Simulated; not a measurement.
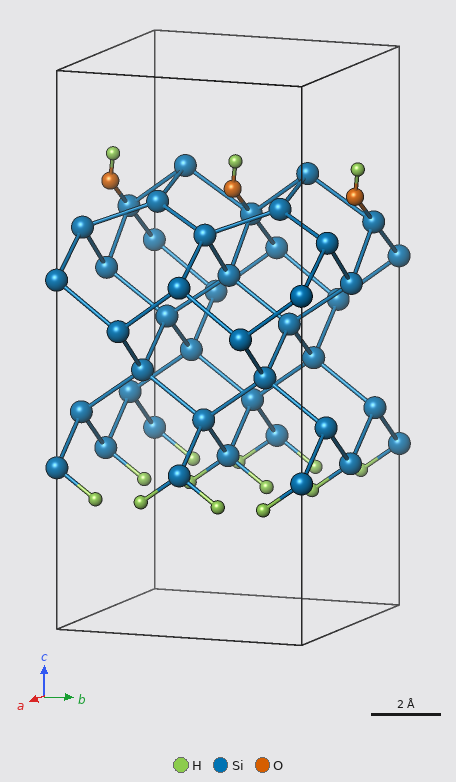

*The starting structure (ball-and-stick view of the 1 × 2 repeat of the cell, with the vacuum cut short, seen slightly off an axis). An atom can appear more than once, as a periodic image.*

**Geometry relaxation of Si14H5O (part 1 of 5)**

The run: geometry relaxation of Si14H5O (slab, 20 atoms in the cell). Method and program: DFT PBE, scalar-relativistic, plane waves, PAW, spin-polarised.

The structure derives from an entry of the Crystallography Open Database. The input holds or restrains some coordinates. Forces given for the steps count only the free coordinates.

Input file
```yaml
crystal:
  lattice:
    - [7.7352909777, 0.0, 0.0]
    - [0.0, 3.8676454889, 0.0]
    - [0.0, 0.0, 29.0448410572]
  atoms:
    - { symbol: H, position: [0.5, 0.6854455757, 0.2926509387] }
    - { symbol: H, position: [0.5, 0.3145544243, 0.2926509387] }
    - { symbol: H, position: [0.0, 0.3145544243, 0.2926509387] }
    - { symbol: H, position: [0.0, 0.6854455757, 0.2926509387] }
    - { symbol: Si, position: [0.5, 0.0, 0.3222715519] }
    - { symbol: Si, position: [0.0, 0.0, 0.3222715519] }
    - { symbol: Si, position: [0.75, 0.0, 0.3693511407] }
    - { symbol: Si, position: [0.25, 0.0, 0.3693511407] }
    - { symbol: Si, position: [0.75, 0.5, 0.4164307296] }
    - { symbol: Si, position: [0.25, 0.5, 0.4164307296] }
    - { symbol: Si, position: [-0.0004351419, 0.5, 0.4658687193] }
    - { symbol: Si, position: [0.5002414464, 0.5, 0.4611589674] }
    - { symbol: Si, position: [0.0029024696, 0.0, 0.514692488] }
    - { symbol: Si, position: [0.4910947289, 0.0, 0.5066764236] }
    - { symbol: Si, position: [0.2624717257, 0.0, 0.5602488947] }
    - { symbol: Si, position: [0.7380445814, 0.0, 0.5580534819] }
    - { symbol: Si, position: [0.311751419, 0.5, 0.6076357183] }
    - { symbol: Si, position: [0.5952550967, 0.5, 0.5827486231] }
    - { symbol: O, position: [0.4535032579, 0.0, 0.5938639095], spin: 1.0 }
    - { symbol: H, position: [0.4966762653, 0.0569253503, 0.624161889] }
basis:
  ecutwfc: 420
kpoints:
  mp_grid: { grid: [4, 7, 1] }
hamiltonian:
  xc: pbe
scf:
  occupations: { method: gaussian, width: 0.05 }
output:
  forces: true
  eigenvalues: true
  populations: true
  write_density: true
  write_potential: true
  elf: true
  volumetric_format: npy
magnetization:
  spin_polarized: true
relax:
  adjacent_minimum: "off"
  f_tol: 0.03
  max_steps: 70
  constraints: [{ sites: [0, 1, 2, 3, 4, 5, 6, 7, 8, 9] }]
efield:
  axis: 3
  dipole_correction: true
```

Launch command:
```bash
dft run input.yaml --threads 4 --pin off --max-ram 10240MiB --backend cpu --events-out ev --progress --plain --runs-dir out
```

What the program printed
```
Engine: dft, x86_64-unknown-linux-gnu
Pseudopotentials: kind: paw
Pseudopotential: H, paw, valence charge 1, recommended cutoff 420 eV (normal), H.paw
Pseudopotential: Si, paw, valence charge 4, recommended cutoff 420 eV (normal), Si.paw
Pseudopotential: O, paw, valence charge 6, recommended cutoff 420 eV (normal), O.paw
Functional definition: PBE
  parameter kappa = 0.804
  parameter beta = 0.06672455060314922
  exchange = pbe_x(kappa = kappa, mu = beta*pi^2/3)
  correlation = pbe_c(beta = beta)
Crystal: 20 atoms, lattice volume = 868.945 Å³
Basis set: ecut = 420 eV, 17025 PW (Γ), exchange–correlation on 108×54×400 points (8 copies of the dense FFT grid, shifted against one another)
Bands: 54, of which v1, the nominal top of the filled ones, is band 34 counted from 1 (33 counted from 0)
Symmetry: 1 space group operations
k-points: 15 of 28 (time reversal used)
Non-local potential: H, projectors of the file, l = 0: 2, l = 1: 1
Non-local potential: Si, projectors of the file, l = 0: 2, l = 1: 2, l = 2: 2
Non-local potential: O, projectors of the file, l = 0: 2, l = 1: 2, l = 2: 1
PAW form: soft (Blöchl's): semilocal exchange-correlation on the pseudo side does not see the compensation charge
PAW one-centre angular grid: H, 110 points (default); XC on 64 Gauss nodes
PAW one-centre angular grid: Si, 110 points (default); XC on 64 Gauss nodes
PAW one-centre angular grid: O, 110 points (default); XC on 64 Gauss nodes
Initial density: superposition of atomic densities (neutral atoms: chi_scale 0, normalization atom)
Starting moments: Σ|m| = 1 μB on 1 of 20 sites
Initial wavefunctions: pseudopotential atomic-orbital guess
Functional: x = pbe(κ = 0.804, μ = 0.2195149727645171), c = pbe(β = 0.06672455060314922)
SCF iter   1: F=—  HF=-9544.298574 eV  |F-HF|=—  |Δ(HF+E_count)|=         —  Δρ=2.63e-2 (↑1.74e-2 ↓2.63e-2)  dr2=1.57e1  dr2_m=6.58e-1  M=0.103 μB ∫|m|=0.237 μB  β_m=0.30  ethr=3.10e-3  p=-0.000 e·Å  D=-1.56e-7 V/Å  ΔV_dip=0.00 eV  dr2_dipole=2.65e-1  V_vac-E_F(+/−)=6.86/6.86 eV  ⟨swp⟩=8.6  Hψ=9770  notcnv=0  defer=151
efield: sawtooth ramp at fractional position 0.9084 (placed from the atoms, in the widest stretch of the axis that holds none; the zero of the levels goes with the place), width 0.1000; the density the first Hamiltonian is built on has a dipole p = -0.000 e·Å; the dipole correction subtracts the counter field D = -1.56e-7 V/Å, which shifts the + side's vacuum level by +0.00 eV against the − side's; the planar-averaged density in the ramp window peaks in size at 9.5e-7 e/Å³
preconditioner: auto → Resta (q_TF=auto, 1.780 Å⁻¹)  ε∞=2.3  [insulator: Δε(μ)=0.049 eV  Ē_g=8.907 eV  σ=0.050 eV  W_gap=0.51  n_scr=74 (ndim 8)  ℏωp=10.2 eV  f_vac=0.565  D(μ)=2.45/eV (n_scr^D=6)  ε∞_Penn≈2.3  vacuum switching on, ρ_ref=5.8e-3 e/Å³]
spin=Collinear: Resta preconditioning applied to the charge; magnetization (m = ρ↑ − ρ↓) channel mixes plain (no charge-response kernel on spin).
SCF iter   2: F=—  HF=-9541.629467 eV  |F-HF|=—  |Δ(HF+E_count)|=    2.67e0  Δρ=1.41e-2 (↑1.26e-2 ↓1.41e-2)  dr2=4.68e0  dr2_m=3.37e-1  M=0.075 μB ∫|m|=0.217 μB  β_m=0.30  ethr=3.10e-3  p=0.221 e·Å  D=4.61e-2 V/Å  ΔV_dip=-1.34 eV  dr2_dipole=8.77e-2  V_vac-E_F(+/−)=5.35/6.69 eV  ⟨swp⟩=3.0  Hψ=3249  notcnv=0  defer=435  κ⁻¹=1.0e0(r=1)
preconditioner: auto → LDOS  [metal: Δε(μ)=0.020 eV  Ē_g=8.661 eV  σ=0.050 eV  W_gap=0.22  n_scr=74 (ndim 8)  ℏωp=10.2 eV  f_vac=0.569  D(μ)=2.41/eV (n_scr^D=6)]
spin=Collinear: LDOS preconditioning applied to the charge; magnetization (m = ρ↑ − ρ↓) channel mixes plain (no charge-response kernel on spin).
SCF iter   3: F=—  HF=-9540.837203 eV  |F-HF|=—  |Δ(HF+E_count)|=   7.92e-1  Δρ=8.79e-3 (↑8.79e-3 ↓7.77e-3)  dr2=1.51e0  dr2_m=1.84e-1  M=0.084 μB ∫|m|=0.197 μB  β_m=0.30  ethr=3.10e-3  p=0.156 e·Å  D=3.25e-2 V/Å  ΔV_dip=-0.94 eV  dr2_dipole=5.40e-2  V_vac-E_F(+/−)=4.77/5.71 eV  ⟨swp⟩=2.4  Hψ=2263  notcnv=0  defer=435  κ⁻¹=8.7e-2(r=2)
SCF iter   4: F=—  HF=-9540.545284 eV  |F-HF|=—  |Δ(HF+E_count)|=   2.92e-1  Δρ=4.59e-3 (↑4.59e-3 ↓3.34e-3)  dr2=7.96e-2  dr2_m=1.07e-1  M=0.050 μB ∫|m|=0.158 μB  β_m=0.30  ethr=2.25e-3  p=0.021 e·Å  D=4.43e-3 V/Å  ΔV_dip=-0.13 eV  dr2_dipole=5.00e-5  V_vac-E_F(+/−)=4.48/4.61 eV  ⟨swp⟩=2.6  Hψ=2449  notcnv=0  defer=422  κ⁻¹=3.8e-3(r=3)
SCF iter   5: F=—  HF=-9540.563336 eV  |F-HF|=—  |Δ(HF+E_count)|=   1.81e-2  Δρ=3.19e-3 (↑3.19e-3 ↓2.59e-3)  dr2=1.57e-2  dr2_m=6.35e-2  M=0.031 μB ∫|m|=0.126 μB  β_m=0.30  ethr=1.19e-4  p=0.012 e·Å  D=2.57e-3 V/Å  ΔV_dip=-0.07 eV  dr2_dipole=7.06e-7  V_vac-E_F(+/−)=4.42/4.50 eV  ⟨swp⟩=2.4  Hψ=2310  notcnv=0  defer=422  κ⁻¹=1.1e-3(r=4)
SCF iter   6: F=—  HF=-9540.575037 eV  |F-HF|=—  |Δ(HF+E_count)|=   1.17e-2  Δρ=2.22e-3 (↑2.17e-3 ↓2.22e-3)  dr2=2.35e-3  dr2_m=3.77e-2  M=0.019 μB ∫|m|=0.099 μB  β_m=0.30  ethr=2.35e-5  p=0.014 e·Å  D=2.97e-3 V/Å  ΔV_dip=-0.09 eV  dr2_dipole=3.81e-6  V_vac-E_F(+/−)=4.43/4.52 eV  ⟨swp⟩=1.8  Hψ=2130  notcnv=0  defer=422  κ⁻¹=1.8e-4(r=5)
SCF iter   7: F=—  HF=-9540.582522 eV  |F-HF|=—  |Δ(HF+E_count)|=   7.48e-3  Δρ=1.70e-3 (↑1.65e-3 ↓1.70e-3)  dr2=2.74e-4  dr2_m=2.22e-2  M=0.013 μB ∫|m|=0.080 μB  β_m=0.33  ethr=3.51e-6  p=0.017 e·Å  D=3.58e-3 V/Å  ΔV_dip=-0.10 eV  dr2_dipole=1.60e-6  V_vac-E_F(+/−)=4.42/4.52 eV  ⟨swp⟩=2.0  Hψ=2266  notcnv=0  defer=422
Mixer restart at iter 7: flushing history
spin-set hold released at iteration 7 (site moments contracting): the magnetisation degrees of freedom join the quasi-Newton model from the next iteration; the mixer history was flushed
SCF iter   8: F=—  HF=-9540.586816 eV  |F-HF|=—  |Δ(HF+E_count)|=   4.29e-3  Δρ=1.26e-3 (↑1.23e-3 ↓1.26e-3)  dr2=1.32e-4  dr2_m=1.23e-2  M=0.009 μB ∫|m|=0.063 μB  β_m=0.65  ethr=4.09e-7  p=0.018 e·Å  D=3.67e-3 V/Å  ΔV_dip=-0.11 eV  dr2_dipole=1.73e-6  V_vac-E_F(+/−)=4.42/4.53 eV  ⟨swp⟩=2.8  Hψ=2280  notcnv=0  defer=422
density mixer auto → msr1: a metal under ldos (density of states about μ 0.41 of a free-electron gas's, 74 screened modes)
SCF iter   9: F=—  HF=-9540.592357 eV  |F-HF|=—  |Δ(HF+E_count)|=   5.54e-3  Δρ=6.73e-5 (↑6.73e-5 ↓5.75e-5)  dr2=4.30e-5  dr2_m=2.95e-5  M=0.001 μB ∫|m|=0.010 μB  β_m=0.78  ethr=1.97e-7  p=0.018 e·Å  D=3.74e-3 V/Å  ΔV_dip=-0.11 eV  dr2_dipole=3.14e-6  V_vac-E_F(+/−)=4.42/4.53 eV  ⟨swp⟩=4.0  Hψ=3428  notcnv=0  defer=422
SCF iter  10: F=—  HF=-9540.592433 eV  |F-HF|=—  |Δ(HF+E_count)|=   7.64e-5  Δρ=3.04e-5 (↑2.68e-5 ↓3.04e-5)  dr2=9.47e-5  dr2_m=4.55e-6  M=0.000 μB ∫|m|=0.005 μB  β_m=0.68  ethr=3.36e-8  p=0.019 e·Å  D=3.99e-3 V/Å  ΔV_dip=-0.12 eV  dr2_dipole=9.53e-6  V_vac-E_F(+/−)=4.42/4.54 eV  ⟨swp⟩=30.9  Hψ=22486  notcnv=0
SCF iter  11: F=—  HF=-9540.592426 eV  |F-HF|=—  |Δ(HF+E_count)|=   7.31e-6  Δρ=1.52e-5 (↑1.47e-5 ↓1.52e-5)  dr2=7.25e-6  dr2_m=1.65e-6  M=0.000 μB ∫|m|=0.003 μB  β_m=0.71  ethr=3.36e-8  p=0.018 e·Å  D=3.72e-3 V/Å  ΔV_dip=-0.11 eV  dr2_dipole=1.39e-6  V_vac-E_F(+/−)=4.42/4.53 eV  ⟨swp⟩=17.4  Hψ=15110  notcnv=0
SCF iter  12: F=—  HF=-9540.592430 eV  |F-HF|=—  |Δ(HF+E_count)|=   3.87e-6  Δρ=7.60e-6 (↑7.60e-6 ↓6.40e-6)  dr2=5.26e-6  dr2_m=2.49e-7  M=0.000 μB ∫|m|=0.002 μB  β_m=0.55  ethr=1.08e-8  p=0.019 e·Å  D=3.86e-3 V/Å  ΔV_dip=-0.11 eV  dr2_dipole=3.74e-7  V_vac-E_F(+/−)=4.42/4.53 eV  ⟨swp⟩=15.9  Hψ=13930  notcnv=0
SCF iter  13: F=—  HF=-9540.592430 eV  |F-HF|=—  |Δ(HF+E_count)|=   4.75e-7  Δρ=3.51e-6 (↑3.51e-6 ↓3.18e-6)  dr2=4.39e-8  dr2_m=8.72e-8  M=0.000 μB ∫|m|=0.001 μB  β_m=0.72  ethr=7.85e-9  p=0.018 e·Å  D=3.81e-3 V/Å  ΔV_dip=-0.11 eV  dr2_dipole=6.00e-9  V_vac-E_F(+/−)=4.42/4.53 eV  ⟨swp⟩=15.1  Hψ=12563  notcnv=0
SCF iter  14: F=—  HF=-9540.592430 eV  |F-HF|=—  |Δ(HF+E_count)|=   3.13e-7  Δρ=1.93e-6 (↑1.57e-6 ↓1.93e-6)  dr2=5.97e-8  dr2_m=2.24e-8  M=0.000 μB ∫|m|=0.001 μB  β_m=0.72  ethr=6.55e-11  p=0.018 e·Å  D=3.80e-3 V/Å  ΔV_dip=-0.11 eV  dr2_dipole=8.97e-10  V_vac-E_F(+/−)=4.42/4.53 eV  ⟨swp⟩=13.0  Hψ=11678  notcnv=0
SCF iter  15: F=-9540.592430 eV  HF=-9540.592430 eV  |F-HF|=3.83e-9  |Δ(HF+E_count)|=   9.68e-8  Δρ=6.51e-7 (↑6.51e-7 ↓5.13e-7)  dr2=4.07e-9  dr2_m=2.55e-9  M=0.000 μB ∫|m|=0.000 μB  ethr=6.55e-11  p=0.018 e·Å  D=3.80e-3 V/Å  ΔV_dip=-0.11 eV  dr2_dipole=8.36e-11  V_vac-E_F(+/−)=4.42/4.53 eV  ⟨swp⟩=13.2  Hψ=10772  notcnv=0
WARN: the starting moments were not kept: the SCF closed with an absolute magnetisation of 1.9e-4 μB, where they sum to 1 μB in size (1 site). That is at most 0.1 of that sum. Measured as dr2_m measures the in/out step, that magnetisation stands 2.2e-9 eV from none, at or under the dr2_threshold of 2.3e-5 eV: it is no larger than a step whose dr2_m would equal this threshold. The system may hold no moment; this SCF shows only that its start led to no more than that. To try another start: raise the starting moments (crystal.atoms[].spin, magnetization.per_species, magnetization.initial_magnetization, or on a non-collinear deck that types none of these the spinor_matrix: blocks that start its atoms; where the total moment is fixed, keep their sum and leave initial_magnetization as it is; typed ones take the place of any that the run laid by itself, positive ones on a crystal's lanthanoids without a Hubbard term where scf.initial_density.shell_occupations: [] is typed) or, if the notice of its spin-set hold's release reads "site moments contracting" or "site moments show no strong build", lengthen the hold (scf.mixing.spin_hold: { on: { confirm: 4 } }). Each may lead to a state that holds a moment. A second SCF, from the converged charge density, with the starting moments and any scf.initial_density.shell_occupations laid on it anew, would have followed, and was not run: the deck does not ask for one (magnetization.retry_lost_moments is false, the default). To let it run, set magnetization.retry_lost_moments: true and run the deck again, where that key's refused combinations let it; where memory then withholds it, that run's warning says so.
SCF 1 converged in 15 iterations: F = -9540.592430 eV  dr2 = 4.07e-9
  greatest PAW one-centre occupation: 0.883 electrons in one spin orbital (limit 2), on the O atom at site 18 (counted from 0), in its partial waves of l = 0
relax step   1: F+E_penalty+E_count = -9540.59242999 eV  Δ(F+E_penalty+E_count) = +0.000e0 eV  max|allowed force component| = 2.134e0 eV/Å  Δτ_max = 0.0000 Å  (15 SCF iters, dr2 threshold 2.25e-5 eV, accepted)
Initial density: handed on by an earlier stage of this run
Starting moments: Σ|m| = 1 μB on 1 of 20 sites; this step starts from the density that it was given
Initial wavefunctions: those handed on with the density
iter 1 solved again at ethr=2.12e-4 eV; its pass at ethr=3.10e-3 eV (dr2=1.42e-1 eV) is discarded
```

Cost: the PBE relaxation behind this (20 atoms in its input) needed 40 min of wall time on 4 threads of Intel Xeon at 2.7 GHz, with a peak memory of 2.4 GiB. The host was shared with other jobs. The program was a development build.
